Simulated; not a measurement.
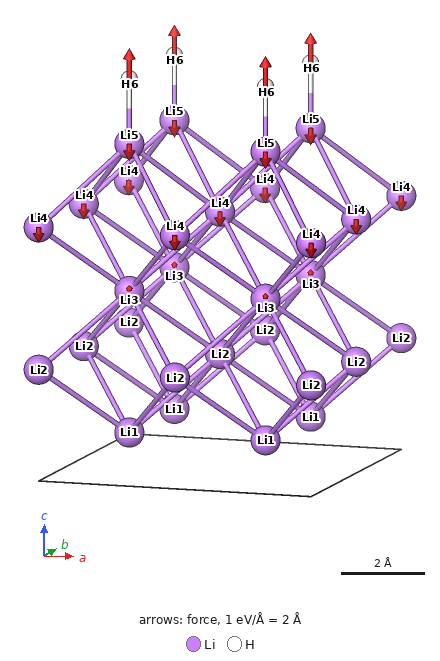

Starting geometry of a slab of composition Li5H (cut from the Im-3m phase) with the computed forces as red arrows. Style: ball-and-stick. Shown: the 2 × 2 repeat of the cell, outlined in the plane, without the vacuum, slightly off an axis.

Case: H put at a top Li site. The slab is the (1 0 0) face of Li with H on it. 2 atoms are held fixed.

The calculation used DFT r2SCAN, scalar-relativistic, plane waves, PAW. (plane-wave cutoff 500 eV; k-point mesh 8 × 8 × 1; occupations gaussian; smearing width 0.1 eV; no spin polarisation; dipole correction; atoms relaxed in a fixed cell; force threshold 0.03 eV/Å; at most 70 steps)

Q: Is this structure relaxed? If not, where do the atoms go?

A: It isn't relaxed: the largest force vector, on H6, is 0.38 eV/Å. The final displacements follow the starting forces only in part (cosine between the two patterns 0.32). Over 4 geometry steps the energy falls by 50.6 meV per cell of the calculation. The largest force component left free by the constraints goes from 0.38 to 0.0013 eV/Å. H6 moves most: 0.50 Å along the normal (+c). Largest moves by element: H 0.50 Å, Li 0.42 Å. The cell doesn't change. Some distances before and after: Li4–Li5 3.083 → 3.359 Å, Li5–H6 1.600 → 1.675 Å, Li3–Li4 3.022 → 3.006 Å, Li2–Li3 3.015 → 3.027 Å. The run took about 3 core-minutes on a shared host.

Limits of the set-up: the periodic images lie only 3.5 Å apart, so the values are limited by the cell's size.
